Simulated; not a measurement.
## Electronic structure of Zr$_{7}$IrO$_{16}$ (cell charge −1, with a compensating background) (cell with a defect) in real space

Input file:

```
crystal:
  lattice:
    - [-5.1158283576, -5.1158283576, 0.0]
    - [-5.1158283576, 0.0, -5.1158283576]
    - [0.0, -5.1158283576, -5.1158283576]
  atoms:
    - { symbol: Ir, position: [0.4425177042, 0.467967413, 0.0395068664], spin: 2.0 }
    - { symbol: Zr, position: [1.0320424166, 0.5072497468, 0.0111766572] }
    - { symbol: Zr, position: [0.5198089873, 0.9523553826, 0.0220220783] }
    - { symbol: Zr, position: [1.0333627277, 0.9999884415, 0.0001380937] }
    - { symbol: Zr, position: [0.5538130054, 0.4872370041, 0.4781396646] }
    - { symbol: Zr, position: [1.0034444679, 0.4604480012, 0.5372131193] }
    - { symbol: Zr, position: [0.5274177591, 1.0038438795, 0.5148243878] }
    - { symbol: Zr, position: [1.0048842616, 0.9732403924, 0.5425603048] }
    - { symbol: O, position: [0.3949936026, 0.385797344, 0.3878961669] }
    - { symbol: O, position: [0.9169075716, 0.3247710363, 0.3808116219] }
    - { symbol: O, position: [0.3126344325, 0.8193876691, 0.3575721765] }
    - { symbol: O, position: [0.863694345, 1.0119121422, 0.3189311962] }
    - { symbol: O, position: [0.3488186648, 0.5495543357, 0.777637534] }
    - { symbol: O, position: [0.792449866, 0.3241333021, 0.8697347065] }
    - { symbol: O, position: [0.4053945679, 0.8165010985, 0.8916296717] }
    - { symbol: O, position: [0.8880146313, 0.892287124, 0.8958456748] }
    - { symbol: O, position: [0.1886529109, 0.1913385806, -0.0185240869] }
    - { symbol: O, position: [0.4883583253, 0.1296624591, 0.1909765715] }
    - { symbol: O, position: [0.1059230689, 0.6325147827, 0.175130977] }
    - { symbol: O, position: [0.6866894365, 0.6123949441, 0.1246682227] }
    - { symbol: O, position: [0.1693633308, 0.1044289916, 0.6231489822] }
    - { symbol: O, position: [0.6140129641, 0.1235311797, 0.6696006026] }
    - { symbol: O, position: [-0.0118992972, 0.6423496371, 0.6856802388] }
    - { symbol: O, position: [0.6916825051, 0.690638307, 0.4829498594] }
  host:
    lattice:
      - [0.0, 2.5579141788, 2.5579141788]
      - [2.5579141788, 0.0, 2.5579141788]
      - [2.5579141788, 2.5579141788, 0.0]
    atoms:
      - { symbol: Zr, position: [0.0, 0.0, 0.0] }
      - { symbol: O, position: [0.25, 0.25, 0.25] }
      - { symbol: O, position: [0.75, 0.75, 0.75] }
total_charge: -1
basis:
  ecutwfc: 420
  xc_grid: 2
kpoints:
  mp_grid: { grid: [2, 2, 2], shift: [0.0, 0.0, 0.0] }
hamiltonian:
  xc: pbe
scf:
  occupations: { method: gaussian, width: 0.01 }
output:
  forces: true
  stress: false
  eigenvalues: true
  populations: true
  charged_corrections:
    defect_position: [0.5, 0.5, 0.0]
    epsilon: [[48.3206, 0.0, 0.0], [0.0, 48.3206, 0.0], [0.0, 0.0, 48.3206]]
  write_density: true
  write_potential: true
  elf: true
  volumetric_format: npy
magnetization:
  spin_polarized: true
relax:
  adjacent_minimum: "off"
  f_tol: 0.025
  max_steps: 45
```

Command:

```sh
dft run input.yaml --threads 4 --pin off --max-ram 10240MiB --backend cpu --events-out ev --progress --plain --runs-dir out
```

The fields are those of the relaxed geometry.

The program warned that a starting moment wasn't kept; spin-polarised, but the moments vanished.

Level of theory: DFT PBE, scalar-relativistic, plane waves, PAW.

Core electrons are frozen (PAW), and the valence fields are smoothed inside the atomic spheres.

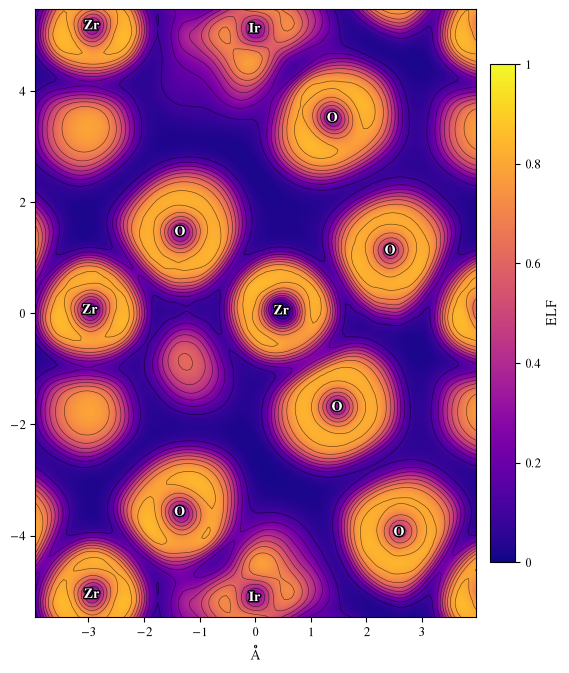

Figure 1. Electron localisation function on the (011̄) plane of the calculation cell.

What do the fields say about this system?

Answer. The plane passes through Ir, Zr and O nuclei. Atoms just off the plane (O, 0.8 Å away) can leave unmarked features too. Zr–O (2.00 Å): the ELF peaks at about 0.80 in the valence shell of O, 0.6 Å from its nucleus, and drops to about 0.25 between the two atoms (no localised pair shows between them). Ir–O (2.05 Å): the ELF peaks at about 0.80 in the valence shell of O, 0.6 Å from its nucleus, and is about 0.15 at the midpoint: no shared electron pair shows on this line. Ir–O (2.13 Å): the ELF peaks at about 0.80 in the valence shell of O, 0.6 Å from its nucleus, and is about 0.15 at the midpoint; no shared electron pair shows on this line. Zr–O (2.15 Å): the ELF peaks at about 0.85 in the valence shell of O, 0.6 Å from its nucleus, and drops to about 0.20 between the two atoms; no localised pair shows between them. The features right at Ir and Zr lie inside the PAW spheres, where the map follows smoothed inner orbitals and isn't to be read closely.

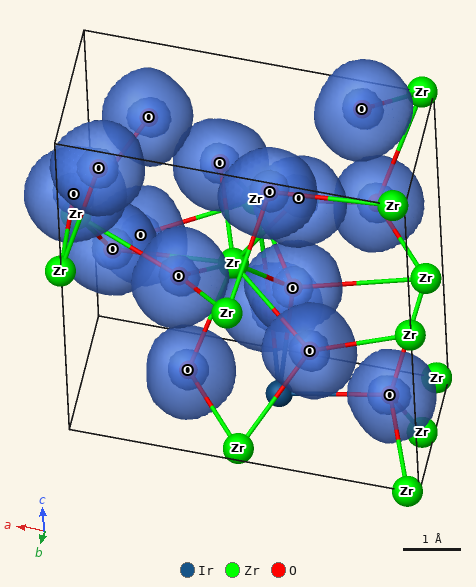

Figure 2. Isosurface of the ELF at 0.7 (blue), seen at an oblique angle. Only the valence region is drawn (cores and ρ < 0.01 e/Å³ removed). Sticks mark near contacts.

Describe the localisation domains.

Answer. The surface consists of 16 regions wrapped around O (the valence shell of each), counted in one cell of 24 atoms. Any copies at cell faces, edges or corners count once. Along the contacts the grid gives the following. Ir–O (2.04 Å): the ELF peaks at about 0.80 in the valence shell of O, 0.6 Å from its nucleus, and is about 0.15 at the midpoint; no localised pair shows between them.

Does the calculation make it a metal, or give it a gap?

Answer. It is gapped, with a Kohn–Sham gap of 1.9 eV on the k-point mesh, an upper bound to the gap of this method.

The PBE relaxation behind this (24 atoms in its input) needed 13 s of wall time on 4 threads of Intel Xeon 6975P-C (Granite Rapids), with a peak memory of 1.3 GiB. The machine was shared with other jobs. The program was a development build.
